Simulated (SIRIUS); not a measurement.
# Cu (Cmcm) in SIRIUS: reference runs

How does Cu come out in PBEsol? The cell is run as given.

Everything below comes from runs of SIRIUS 7.10.0. Logs are shortened: lines on timing, memory, paths and dates and some standing lists are left out, and cuts for length are marked. The log counts tension as positive stress, the text compression.

**1. Starting point**

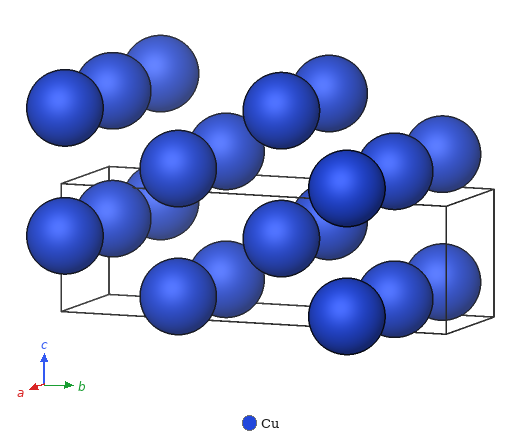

The structure, seen slightly off an axis (copper blue).

This isn't the form of Cu at room conditions, which is fcc.

**2. Single point, PBEsol**

sirius.json reads:

```json
{
  "control": {
    "processing_unit": "cpu",
    "verbosity": 2,
    "num_bands_to_print": 28,
    "print_forces": true,
    "print_stress": true
  },
  "parameters": {
    "electronic_structure_method": "pseudopotential",
    "xc_functionals": ["XC_GGA_X_PBE_SOL", "XC_GGA_C_PBE_SOL"],
    "gk_cutoff": 9.6,
    "pw_cutoff": 19.2,
    "ngridk": [11, 11, 11],
    "shiftk": [0, 0, 0],
    "smearing": "fermi_dirac",
    "smearing_width": 0.0018374661,
    "num_bands": 28,
    "num_mag_dims": 0,
    "num_dft_iter": 100,
    "energy_tol": 1e-08,
    "density_tol": 1e-06
  },
  "iterative_solver": {
    "type": "davidson",
    "min_tolerance": 1e-09,
    "tolerance_scale": [0.1, 0.25]
  },
  "mixer": {
    "type": "anderson",
    "beta": 0.7,
    "max_history": 8
  },
  "settings": {
    "tol_ne": 1e-10,
    "pseudo_grid_cutoff": 6.5
  },
  "unit_cell": {
    "lattice_vectors": [
      [2.302562666901, -7.51426540764, 0.0],
      [2.302562666901, 7.51426540764, 0.0],
      [0.0, 0.0, 4.678008562152]
    ],
    "atom_coordinate_units": "lattice",
    "atom_types": ["Cu"],
    "atom_files": {
      "Cu": "Cu.json"
    },
    "atoms": {
      "Cu": [
        [0.86613335, 0.13386665, 0.75],
        [0.13386665, 0.86613335, 0.25]
      ]
    }
  }
}
```

Potentials or basis: PseudoDojo 0.4.1 PBEsol standard (scalar relativistic).

The run is started by

```
> upf_to_json Cu.upf
> OMP_NUM_THREADS=1 sirius.scf --input=sirius.json --output=out.json --task=0
```

Log:

```text
[info] SIRIUS version : 7.10.0
[info] number of MPI ranks           : 1
[info] MPI grid                      : 1 1
[info] maximum number of OMP threads : 1
[fft] FFT context for density and potential
[fft] =====================================
[fft]   comm size                             : 1
[fft]   plane wave cutoff                     : 19.2
[fft]   grid size                             : 54 54 32   total : 93312
[fft]   grid limits                           : -26 27   -26 27   -15 16
[fft]   number of G-vectors within the cutoff : 9624
[fft]   local number of G-vectors             : 9624
[fft]   number of G-shells                    : 2712
[fft] FFT context for coarse grid
[fft] =====================================
[fft]   comm size                             : 1
[fft]   plane wave cutoff                     : 19.2
[fft]   grid size                             : 54 54 32   total : 93312
[fft]   grid limits                           : -26 27   -26 27   -15 16
[fft]   number of G-vectors within the cutoff : 9624
[fft]   local number of G-vectors             : 9624
[fft]   number of G-shells                    : 2712
[unit cell] lattice vectors
[unit cell]   a1 :       2.3025626669     -7.5142654076      0.0000000000
[unit cell]   a2 :       2.3025626669      7.5142654076      0.0000000000
[unit cell]   a3 :       0.0000000000      0.0000000000      4.6780085622
[unit cell] reciprocal lattice vectors
[unit cell]   b1 :       1.3643896424     -0.4180838024      0.0000000000
[unit cell]   b2 :       1.3643896424      0.4180838024     -0.0000000000
[unit cell]   b3 :      -0.0000000000      0.0000000000      1.3431324940
[unit cell] unit cell volume :       161.87843511 [a.u.^3]
[unit cell] 1/sqrt(omega)    :         0.07859692
[unit cell] MT volume        :         0.00000000 ( 0.00%)
[unit cell] IT volume        :       161.87843511 (100.00%)
[unit cell] number of atom types : 1
[unit cell] type id : 0 symbol : Cu mt_radius :  14.910000 num_atoms : 2
[unit cell] total number of atoms : 2
[unit cell] number of symmetry classes : 1
[unit cell] number of PAW atoms : 0
[unit cell] atom id  type id  class id             position                      vector_field
[unit cell] ------------------------------------------------------------------------------------------
[unit cell]      0        0        0      0.86613   0.13387   0.75000      0.00000   0.00000   0.00000
[unit cell]      1        0        0      0.13387   0.86613   0.25000      0.00000   0.00000   0.00000
[unit cell] atom id         position (Cartesian, a.u.)
[unit cell] ---------------------------------------------
[unit cell]      0       2.302563   -5.502446    3.508506
[unit cell]      1       2.302563    5.502446    1.169502
[unit cell] class id : 0 atom id : 0 1
[unit cell] minimum bond length:     4.605125
[unit cell] total number of pseudo wave-functions: 20
[sym] space group number   : 63
[... 295 lines left out ...]
[find] smearing (-TS)                 :      -0.00015416
[find] SCF correction                 :      -0.00000098
[find] Total energy                   :    -378.90478126 (Ha),    -757.80956252 (Ry)
[find] Free energy (E-TS)             :    -378.90493542 (Ha),    -757.80987084 (Ry)
[find] band gap (eV)                  :       0.00000000
[find] Efermi                         :       0.61997045
[find] iteration : 11, RMS : 1.018806778205e-07, energy difference : -5.582023732131e-11
[find] Hartree energy of density residual : 1.266253934210e-13
[find] bands are converged : true
[find] iterative solver converged : true
[find] converged after 12 SCF iterations!
[find] Charges and magnetic moments
[find] --------------------------------------------------------------------------------
[find] total charge          : 38.000000
[find] Energy
[find] --------------------------------------------------------------------------------
[find] valence_eval_sum               :     -26.17989534
[find] <rho|V^{XC}>                   :     -47.97327619
[find] <rho|E^{XC}>                   :     -46.21574561
[find] <mag|B^{XC}>                   :       0.00000000
[find] <rho|V^{H}>                    :     230.84718068
[find] one-electron contribution      :    -209.05379983 (Ha),    -418.10759965 (Ry)
[find] hartree contribution           :     115.42359034
[find] xc contribution                :     -46.21574561
[find] ewald contribution             :    -239.05882518
[find] PAW contribution               :       0.00000000
[find] smearing (-TS)                 :      -0.00015416
[find] SCF correction                 :      -0.00000098
[find] Total energy                   :    -378.90478126 (Ha),    -757.80956252 (Ry)
[find] Free energy (E-TS)             :    -378.90493542 (Ha),    -757.80987084 (Ry)
[find] band gap (eV)                  :       0.00000000
[find] Efermi                         :       0.61997045
[ground_state] === stress tensor components [kbar] ===
[ground_state] === stress_kin ===
[ground_state] -210884.696311   -0.000000    0.000000
[ground_state]    -0.000000-210532.535576    0.000000
[ground_state]     0.000000    0.000000-210582.225263
[ground_state] === stress_har ===
[ground_state] -65836.981571   -0.000000    0.000000
[ground_state]    -0.000000-70362.907947    0.000000
[ground_state]     0.000000    0.000000-73579.678876
[ground_state] === stress_ewald ===
[ground_state] 150702.536025    0.000000    0.000000
[ground_state]     0.000000143792.537205    0.000000
[ground_state]     0.000000    0.000000139988.527742
[ground_state] === stress_vloc ===
[ground_state] 11907.404622    0.000000    0.000000
[ground_state]     0.00000023171.472346    0.000000
[ground_state]     0.000000    0.00000030210.014539
[ground_state] === stress_xc ===
[ground_state]  3645.114449    0.000000    0.000000
[ground_state]     0.000000 3644.016469    0.000000
[ground_state]     0.000000    0.000000 3643.688038
[ground_state] === stress_core ===
[ground_state] 20985.267823    0.000000    0.000000
[ground_state]     0.00000020984.217411    0.000000
[ground_state]     0.000000    0.00000020984.096629
[ground_state] === stress_nonloc ===
[ground_state] 89494.355983    0.000000    0.000000
[ground_state]     0.00000089328.193613    0.000000
[ground_state]     0.000000    0.00000089349.580027
[ground_state] === stress_us_nl ===
[ground_state] 89494.355983    0.000000    0.000000
[ground_state]     0.00000089328.193613    0.000000
[ground_state]     0.000000    0.00000089349.580027
[ground_state] === stress_total ===
[ground_state]    13.001019    0.000000    0.000000
[ground_state]     0.000000   24.993522    0.000000
[ground_state]     0.000000    0.000000   14.002836
[ground_state] ==== total Forces in Ha/bohr =====
[ground_state] atom:    0, force:       0.0000000      0.0002274      0.0000000
[ground_state] atom:    1, force:      -0.0000000     -0.0002274     -0.0000000
[ground_state] ==== ultrasoft contribution from Qij =====
[ground_state] atom:    0, force:       0.0000000      0.0000000      0.0000000
[ground_state] atom:    1, force:       0.0000000      0.0000000      0.0000000
[ground_state] ==== non-local contribution from Beta-projector =====
[ground_state] atom:    0, force:       0.0000000     -0.0287204      0.0000000
[ground_state] atom:    1, force:      -0.0000000      0.0287204     -0.0000000
[ground_state] ==== contribution from local potential =====
[ground_state] atom:    0, force:       0.0000000      4.5582197     -0.0000000
[ground_state] atom:    1, force:       0.0000000     -4.5582197      0.0000000
[ground_state] ==== contribution from core density =====
[ground_state] atom:    0, force:       0.0000000      0.0014165      0.0000000
[ground_state] atom:    1, force:       0.0000000     -0.0014165      0.0000000
[ground_state] ==== Ewald forces from ions =====
[ground_state] atom:    0, force:      -0.0000000     -4.5306855     -0.0000000
[ground_state] atom:    1, force:      -0.0000000      4.5306855      0.0000000
[~DFT_ground_state] local op. applied: 162597
[~DFT_ground_state] evp. work count: 24316.5
[~DFT_ground_state] number of iterative solver steps: 6150
```

It took 6 min on 1 thread of Arm Neoverse V2, shared host; peak memory 1 GiB.

What came out:

```
Free energy            : -10310.5285 eV
Pressure               : -1.7 GPa
Largest force          : 0.012 eV/Å
Band gap on the k mesh : none (metal or under the smearing width)
```

Forces on the atoms (eV/Å):
```
Cu   0.000  0.012  0.000
Cu   0.000 -0.012  0.000
```

Stress tensor (GPa, compression positive):
```
-1.30  0.00  0.00
 0.00 -2.50  0.00
 0.00  0.00 -1.40
```

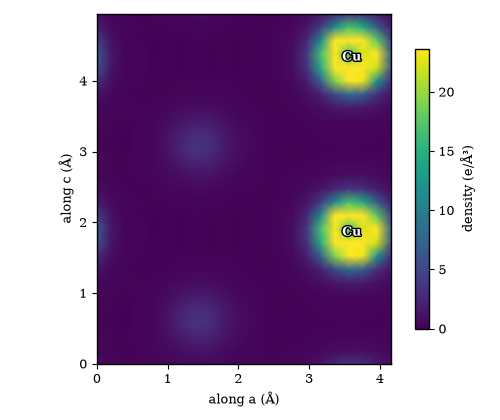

Electron density as the program wrote it (valence pseudo-density with augmentation) in the ac plane at y = 0.134 (fractional), which holds Cu.
